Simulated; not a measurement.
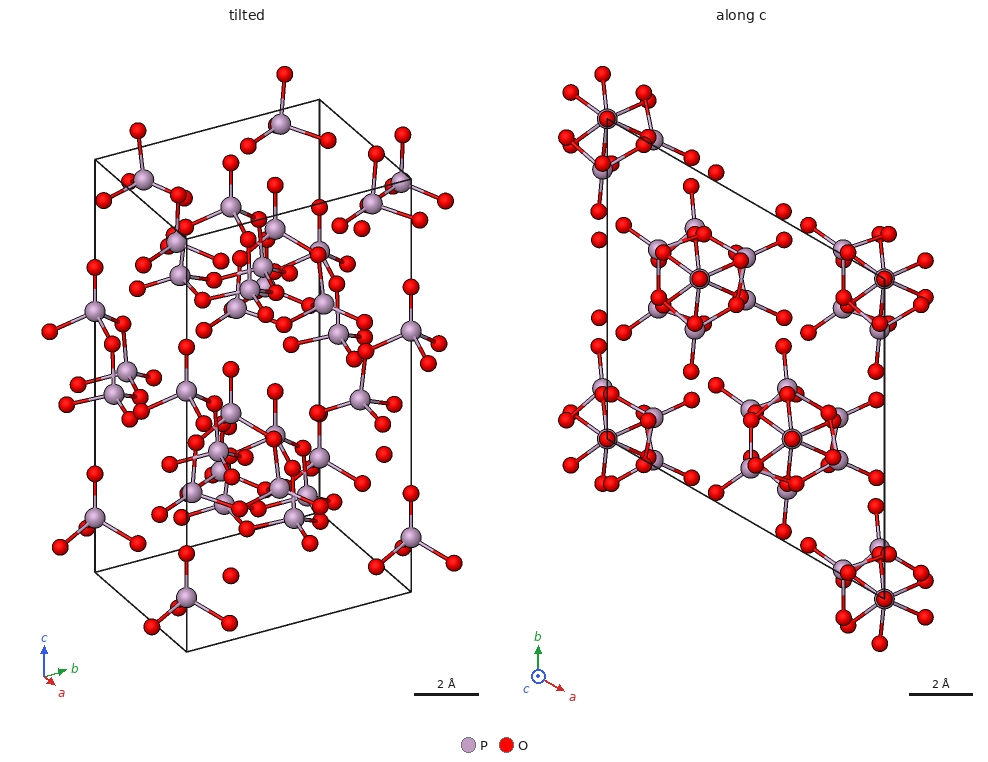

Shown here is a ball-and-stick view of the crystal, taken slightly off an axis and along the c axis. The parallelepiped is the conventional unit cell. A few atoms beyond the faces are included.

The lattice constants are a = 10.226 Å, b = 10.226 Å, c = 13.424 Å, α = 90.00°, β = 90.00°, γ = 120.00°.

The composition is P$_{2}$O$_{5}$.

**Lattice type?**

Rhombohedral (trigonal R) lattice; the crystal system is trigonal.

**How many neighbours does P have, and of what kind?**

Four O in a distorted tetrahedral arrangement at about 1.4 to 1.6 Å.

**Describe the bonded network.**

The bonds build separate P4O10 groups.

The structure was taken from a structure listed in the Materials Project. Earlier steps of the study may have refined or changed the cell and positions. It went into a calculation with the program.

At this level of theory the cell isn't at rest (compressed, at 7 GPa and force components up to 1.1 eV/Å), so its distances can differ from those at equilibrium, the more so the softer the solid.

Run time: the run behind this (28 atoms in its input) needed 87 s (wall time) on one thread of Arm Neoverse V2. The command was `dft run input.yaml --threads 1 --pin off --max-ram 2560MiB --backend cpu --events-out ev --progress --plain --runs-dir out`. The host was shared, so the time is rough. The program was a development build.
